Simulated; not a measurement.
Geometry relaxation, with input and output: Ga6AsP5 (part 2 of 2)

The same run, continued: Ga6AsP5 (Pmm2, 12 atoms in the cell); DFT PBE, scalar-relativistic, plane waves, PAW, no spin polarisation; cutoff 420 eV, 8×6×4 k-mesh, Gaussian smearing of 0.1 eV. The structure derives from an entry of the Crystallography Open Database. It belongs to a series of runs on one base structure; here: superlattice of 1 and 5 planes along [1 1 0].

Geometry of the input (Å; fractional positions):
```
-3.9214  0.0000  0.0000
0.0000  5.5457  0.0000
0.0000  0.0000  -11.7643
Ga 0.0000  0.0000  0.0000
As 0.0000  0.7500  0.8333
Ga 0.5000  0.5000  0.8333
P  0.5000  0.2500  0.6667
Ga 0.0000  0.0000  0.6667
P  1.0000  0.7500  0.5000
Ga 0.5000  0.5000  0.5000
P  0.5000  0.2500  0.3333
Ga 0.0000  0.0000  0.3333
P  1.0000  0.7500  0.1667
Ga 0.5000  0.5000  0.1667
P  0.5000  0.2500  1.0000
```

Output, continued:
```
  k-point 0: bands = ["-27.9110", "-27.9077", "-27.9074", "-27.9004", "-27.8971", "-7.7610", "-7.7388", "-7.7276", "-7.6941", "-7.6922", "-7.6611", "-7.6579", "-7.6488", "-7.6459", "-7.6399", "-7.6253", "-7.6225", "-7.6124", "-7.6070", "-7.6062", "-7.6052", "-7.5924", "-7.5891", "-7.5821", "-7.5803", "-7.5731", "-7.5695", "-7.5674", "-7.5638", "-7.5628", "-7.5572", "-7.5506", "-7.5468", "-7.5177", "-7.5090", "-5.4173", "-4.5913", "-4.5216", "-2.9566", "-2.8440", "-2.6529", "0.2570", "0.6515", "0.6548", "2.9840", "2.9925", "3.0469", "3.1761", "4.2767", "4.3091", "4.8742", "4.9023", "4.9108", "5.0954", "6.2753", "6.4612", "6.8722", "6.8798", "6.9594", "8.2078", "8.5547", "8.6718", "9.2450", "9.4259", "9.8077", "9.9228", "10.7222", "10.7468", "10.7722", "11.4854", "11.5392"]
  k-point 1: bands = ["-27.9110", "-27.9077", "-27.9074", "-27.9004", "-27.8971", "-7.7601", "-7.7412", "-7.7243", "-7.7049", "-7.6811", "-7.6610", "-7.6575", "-7.6492", "-7.6474", "-7.6412", "-7.6240", "-7.6215", "-7.6142", "-7.6097", "-7.6045", "-7.6034", "-7.5950", "-7.5871", "-7.5820", "-7.5803", "-7.5734", "-7.5701", "-7.5675", "-7.5641", "-7.5628", "-7.5565", "-7.5500", "-7.5472", "-7.5177", "-7.5090", "-5.3608", "-4.9194", "-4.1265", "-3.2315", "-2.7321", "-2.6319", "0.2760", "0.4683", "0.9932", "2.2255", "3.1185", "3.2099", "3.9911", "4.1029", "4.2268", "4.3184", "4.7051", "5.3511", "5.5913", "6.0642", "6.2130", "6.5874", "6.7046", "6.9511", "8.6249", "8.7110", "9.0441", "9.0921", "9.5745", "9.6855", "10.0157", "10.7561", "10.7703", "10.9877", "11.1290", "11.2320"]
  k-point 2: bands = ["-27.9110", "-27.9077", "-27.9074", "-27.9004", "-27.8971", "-7.7591", "-7.7432", "-7.7197", "-7.7120", "-7.6748", "-7.6608", "-7.6575", "-7.6495", "-7.6491", "-7.6425", "-7.6223", "-7.6203", "-7.6161", "-7.6117", "-7.6025", "-7.6025", "-7.5975", "-7.5858", "-7.5820", "-7.5803", "-7.5738", "-7.5706", "-7.5677", "-7.5643", "-7.5628", "-7.5558", "-7.5490", "-7.5481", "-7.5177", "-7.5090", "-5.2136", "-5.1696", "-3.7174", "-3.6105", "-2.6988", "-2.6105", "0.3076", "0.3938", "1.4811", "1.5635", "3.4822", "3.5276", "3.6334", "3.6522", "4.3957", "4.5491", "5.0716", "5.2034", "5.6276", "5.8040", "6.1809", "6.2981", "6.6587", "6.9410", "8.7201", "8.8701", "9.2471", "9.2663", "9.8234", "10.0162", "10.1422", "10.2751", "10.8271", "10.8606", "10.8786", "11.0392"]
  k-point 59: bands = ["-27.9110", "-27.9079", "-27.9071", "-27.8991", "-27.8975", "-7.7486", "-7.7432", "-7.7386", "-7.7197", "-7.7184", "-7.6990", "-7.6393", "-7.6374", "-7.6370", "-7.6331", "-7.6302", "-7.6218", "-7.6210", "-7.6177", "-7.5973", "-7.5953", "-7.5847", "-7.5841", "-7.5838", "-7.5798", "-7.5787", "-7.5756", "-7.5665", "-7.5641", "-7.5526", "-7.5477", "-7.5470", "-7.5462", "-7.5196", "-7.5097", "-3.4695", "-3.3091", "-3.2945", "-3.2621", "-2.6385", "-2.5442", "0.4306", "0.4525", "0.4802", "0.4857", "0.5028", "0.6689", "3.4521", "3.4628", "3.6188", "3.6248", "4.4322", "4.5074", "4.5213", "4.6921", "5.3713", "5.4025", "5.4844", "5.5382", "9.4491", "9.4769", "9.5593", "9.6047", "11.1201", "11.2179", "11.2272", "11.2272", "11.5308", "11.5721", "11.5843", "11.6394"]
--- Relaxed structure (4 steps of the walk, 4 accepted, 1 SCFs on fresh bases) ---
  F+E_penalty+E_count = -31337.60884476 eV   max|allowed force component| = 4.901e-3 eV/Å   (the final SCF, on the basis selected at the relaxed cell)
  cell:  # Å, volume = 255.6661 Å³
    - [-3.9208493965910116, 7.138051086304225e-34, -4.7587007242028175e-34]
    - [-1.0094728655199715e-33, 5.5436440020394215, -1.6424492267621412e-19]
    - [-1.4276102172729801e-33, 3.484160958011431e-19, -11.762446893366802]
  atoms:
    - { symbol: Ga, position: [-8.185495726432825e-36, 0.0034325891685496853, 0.005926078309359857] }
    - { symbol: As, position: [-8.185495726432914e-36, 0.7502384926744738, 0.8333333333333335] }
    - { symbol: Ga, position: [0.5, 0.4857469535703933, 0.8333333333333335] }
    - { symbol: P, position: [0.5, 0.24957339632029774, 0.6634516308182049] }
    - { symbol: Ga, position: [-8.185495726432786e-36, 0.003432589168549687, 0.6607405883573069] }
    - { symbol: P, position: [1.0, 0.7499615428098962, 0.4975449470224325] }
    - { symbol: Ga, position: [0.5, 0.5025030470852683, 0.49873203920666187] }
    - { symbol: P, position: [0.5, 0.25082005934959506, 0.33333333333333337] }
    - { symbol: Ga, position: [-8.185495726432829e-36, 0.0022533436375142355, 0.33333333333333337] }
    - { symbol: P, position: [1.0, 0.7499615428098962, 0.16912171964423423] }
    - { symbol: Ga, position: [0.5, 0.5025030470852683, 0.16793462746000482] }
    - { symbol: P, position: [0.5, 0.24957339632029774, 1.003215035848462] }
--- Löwdin populations: 12 sites ---
  site symbol       q [e]
     0     Ga     12.9434
     1     As     15.0208
     2     Ga     12.9470
     3      P      5.0041
     4     Ga     12.9434
     5      P      5.0060
     6     Ga     12.9415
     7      P      5.0087
     8     Ga     12.9443
     9      P      5.0060
    10     Ga     12.9415
    11      P      5.0041
  spilling = 0.002451 (of n_electrons = 118.000000)
```

File populations.tsv:
```
# site	symbol	l	j	q
# orbitals = lowdin
# n_electrons = 118.000000
# spilling = 0.002451
0	Ga	0_4S	-	1.105910
0	Ga	1_4P	-	1.851541
0	Ga	2_3D	-	9.985953
1	As	0_4S	-	1.466446
1	As	1_4P	-	3.557348
1	As	2_3D	-	9.996963
2	Ga	0_4S	-	1.109492
2	Ga	1_4P	-	1.851343
2	Ga	2_3D	-	9.986191
3	P	0_3S	-	1.350825
3	P	1_3P	-	3.653272
4	Ga	0_4S	-	1.105910
4	Ga	1_4P	-	1.851541
4	Ga	2_3D	-	9.985953
5	P	0_3S	-	1.348280
5	P	1_3P	-	3.657709
6	Ga	0_4S	-	1.101969
6	Ga	1_4P	-	1.853798
6	Ga	2_3D	-	9.985722
7	P	0_3S	-	1.353144
7	P	1_3P	-	3.655590
8	Ga	0_4S	-	1.100509
8	Ga	1_4P	-	1.858219
8	Ga	2_3D	-	9.985599
9	P	0_3S	-	1.348280
9	P	1_3P	-	3.657709
10	Ga	0_4S	-	1.101969
10	Ga	1_4P	-	1.853798
10	Ga	2_3D	-	9.985722
11	P	0_3S	-	1.350825
11	P	1_3P	-	3.653272
```

Trajectory as extended XYZ (Å, eV, eV/Å), 5 frames, from step=1 to step=5:
```
12
Lattice="-3.9214 0.0000 0.0000 0.0000 5.5457 0.0000 0.0000 0.0000 -11.7643" Properties=species:S:1:pos:R:3:forces:R:3 step=1 energy=-31337.53028 pressure_GPa=0.06
Ga    0.0000    0.0000    0.0000    0.0000   0.3921  -0.5780
As    0.0000    4.1593   -9.8036    0.0000  -0.0276   0.0000
Ga   -1.9607    2.7729   -9.8036    0.0000  -0.7814   0.0000
P    -1.9607    1.3864   -7.8429    0.0000   0.0005   0.0354
Ga    0.0000    0.0000   -7.8429    0.0000   0.3921   0.5780
P    -3.9214    4.1593   -5.8821    0.0000   0.0125   0.0185
Ga   -1.9607    2.7729   -5.8821    0.0000   0.0050   0.0011
P    -1.9607    1.3864   -3.9214    0.0000  -0.0016   0.0000
Ga    0.0000    0.0000   -3.9214    0.0000  -0.0095   0.0000
P    -3.9214    4.1593   -1.9607    0.0000   0.0125  -0.0185
Ga   -1.9607    2.7729   -1.9607    0.0000   0.0050  -0.0011
P    -1.9607    1.3864  -11.7643    0.0000   0.0005  -0.0354
12
Lattice="-3.9236 0.0000 0.0000 0.0000 5.5451 0.0000 0.0000 0.0000 -11.7667" Properties=species:S:1:pos:R:3:forces:R:3 step=2 energy=-31337.60668 pressure_GPa=-0.09
Ga    0.0000    0.0193   -0.0571    0.0000  -0.0009  -0.1179
As    0.0000    4.1582   -9.8056    0.0000  -0.0254   0.0000
Ga   -1.9618    2.6951   -9.8056    0.0000  -0.0496   0.0000
P    -1.9618    1.3849   -7.8021    0.0000   0.0024  -0.0586
Ga    0.0000    0.0193   -7.7874    0.0000  -0.0009   0.1179
P    -3.9236    4.1588   -5.8556    0.0000   0.0253  -0.0234
Ga   -1.9618    2.7848   -5.8624    0.0000   0.0372  -0.0235
P    -1.9618    1.3884   -3.9223    0.0000   0.0043   0.0000
Ga    0.0000    0.0156   -3.9223    0.0000  -0.0573   0.0000
P    -3.9236    4.1588   -1.9889    0.0000   0.0253   0.0234
Ga   -1.9618    2.7848   -1.9821    0.0000   0.0372   0.0235
P    -1.9618    1.3849  -11.8091    0.0000   0.0024   0.0586
12
Lattice="-3.9200 0.0000 0.0000 0.0000 5.5443 0.0000 0.0000 0.0000 -11.7671" Properties=species:S:1:pos:R:3:forces:R:3 step=3 energy=-31337.60874 pressure_GPa=-0.01
Ga    0.0000    0.0188   -0.0678    0.0000   0.0015  -0.0248
As    0.0000    4.1611   -9.8059    0.0000  -0.0298   0.0000
Ga   -1.9600    2.6924   -9.8059    0.0000   0.0070   0.0000
P    -1.9600    1.3845   -7.8057    0.0000   0.0022  -0.0045
Ga    0.0000    0.0188   -7.7769    0.0000   0.0015   0.0248
P    -3.9200    4.1578   -5.8543    0.0000   0.0129  -0.0088
Ga   -1.9600    2.7858   -5.8662    0.0000  -0.0011  -0.0143
P    -1.9600    1.3901   -3.9224    0.0000  -0.0061   0.0000
Ga    0.0000    0.0119   -3.9224    0.0000  -0.0021   0.0000
P    -3.9200    4.1578   -1.9904    0.0000   0.0129   0.0088
Ga   -1.9600    2.7858   -1.9785    0.0000  -0.0011   0.0143
P    -1.9600    1.3845  -11.8061    0.0000   0.0022   0.0045
12
Lattice="-3.9208 0.0000 0.0000 0.0000 5.5436 0.0000 0.0000 0.0000 -11.7624" Properties=species:S:1:pos:R:3:forces:R:3 step=4 energy=-31337.60889 pressure_GPa=0.01
Ga    0.0000    0.0190   -0.0697    0.0000  -0.0023  -0.0016
As    0.0000    4.1591   -9.8020    0.0000  -0.0049   0.0000
Ga   -1.9604    2.6928   -9.8020    0.0000   0.0002   0.0000
P    -1.9604    1.3835   -7.8038    0.0000   0.0028   0.0008
Ga    0.0000    0.0190   -7.7719    0.0000  -0.0023   0.0016
P    -3.9208    4.1575   -5.8523    0.0000   0.0048  -0.0003
Ga   -1.9604    2.7857   -5.8663    0.0000  -0.0023  -0.0011
P    -1.9604    1.3905   -3.9208    0.0000  -0.0009   0.0000
Ga    0.0000    0.0125   -3.9208    0.0000  -0.0004   0.0000
P    -3.9208    4.1575   -1.9893    0.0000   0.0048   0.0003
Ga   -1.9604    2.7857   -1.9753    0.0000  -0.0023   0.0011
P    -1.9604    1.3835  -11.8003    0.0000   0.0028  -0.0008
12
Lattice="-3.9208 0.0000 0.0000 0.0000 5.5436 0.0000 0.0000 0.0000 -11.7624" Properties=species:S:1:pos:R:3:forces:R:3 step=5 energy=-31337.60884 pressure_GPa=0.01
Ga    0.0000    0.0190   -0.0697    0.0000  -0.0023  -0.0016
As    0.0000    4.1591   -9.8020    0.0000  -0.0049   0.0000
Ga   -1.9604    2.6928   -9.8020    0.0000   0.0001   0.0000
P    -1.9604    1.3835   -7.8038    0.0000   0.0028   0.0008
Ga    0.0000    0.0190   -7.7719    0.0000  -0.0023   0.0016
P    -3.9208    4.1575   -5.8523    0.0000   0.0048  -0.0003
Ga   -1.9604    2.7857   -5.8663    0.0000  -0.0023  -0.0011
P    -1.9604    1.3905   -3.9208    0.0000  -0.0009   0.0000
Ga    0.0000    0.0125   -3.9208    0.0000  -0.0003   0.0000
P    -3.9208    4.1575   -1.9893    0.0000   0.0048   0.0003
Ga   -1.9604    2.7857   -1.9753    0.0000  -0.0023   0.0011
P    -1.9604    1.3835  -11.8003    0.0000   0.0028  -0.0008
```

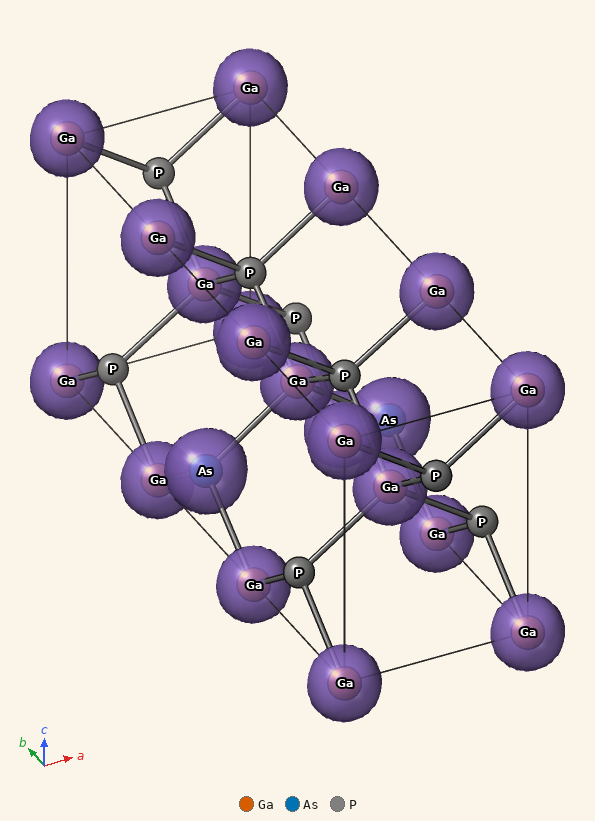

*Isosurface of the valence pseudo-density at 1 e/Å³ (purple), seen at an oblique angle. Sticks mark near contacts. The outline is the cell set on symmetry axes.*

At this value the density breaks into separate islands; it holds about 55 % of the electrons treated as valence (semicore included). It is pinched off along the Ga–P (2.38 Å) and Ga–As (2.45 Å) contacts. On the grid the lowest density along these lines, outside the cores, is 0.51 e/Å³ (Ga–P, 2.38 Å) and 0.48 e/Å³ (Ga–As, 2.45 Å). The fields are those of the smooth PAW valence density.

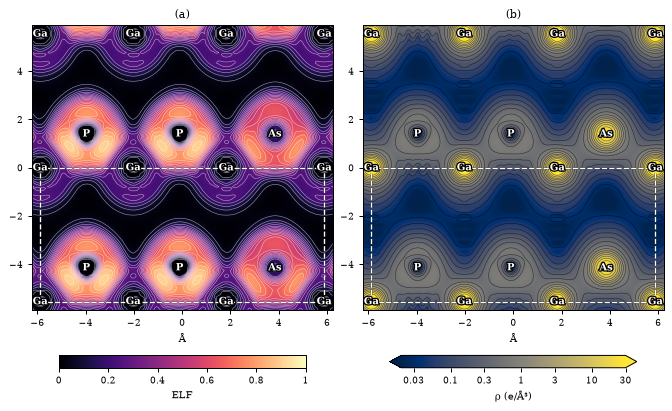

*(a) electron localisation function; (b) valence charge density (pseudo) on the (100) plane of the conventional cell.*

Ga–P (2.38 Å): ρ at the midpoint is about 0.53 e/Å³; the ELF is about 0.75 at the midpoint. Away from the nuclei the density in this plane falls to 0.009 e/Å³ at its lowest.

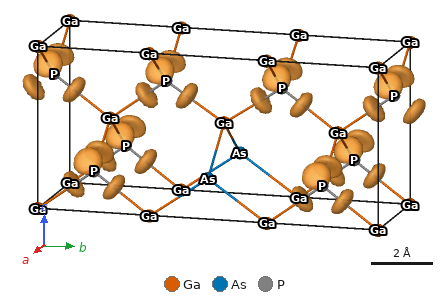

*Isosurface of the electron localisation function at 0.85 (orange), seen slightly off an axis. Core shells and regions of very low density are left out. Sticks mark near contacts. The outline is the cell set on symmetry axes.*

Profiles from the grid: Ga–P (2.38 Å): the ELF is about 0.75 at the midpoint. Ga–As (2.45 Å): the ELF peaks at about 0.80 between the atoms (a shared electron pair).

Summary:

```csv
quantity,value
outcome,converged
space group (tolerance 0.01 Å),Pmm2 (25)
electrons treated,118
free energy,−31337.6088 eV
Fermi energy,7.586 eV
gap on the k-point mesh,1.25 eV
pressure,0.01 GPa
final volume,255.67 Å³
largest force (length of the vector) at the end,0.005 eV/Å
final cell,"a = 3.921 Å, b = 5.544 Å, c = 11.762 Å, α = 90.00°, β = 90.00°, γ = 90.00°"
wall time,2.7 min (CPU time 5.4 min)
peak memory,1.1 GiB
```

Hardware used: 2 threads of Intel Xeon 6975P-C (Granite Rapids). The host was shared, and the program was a development build.
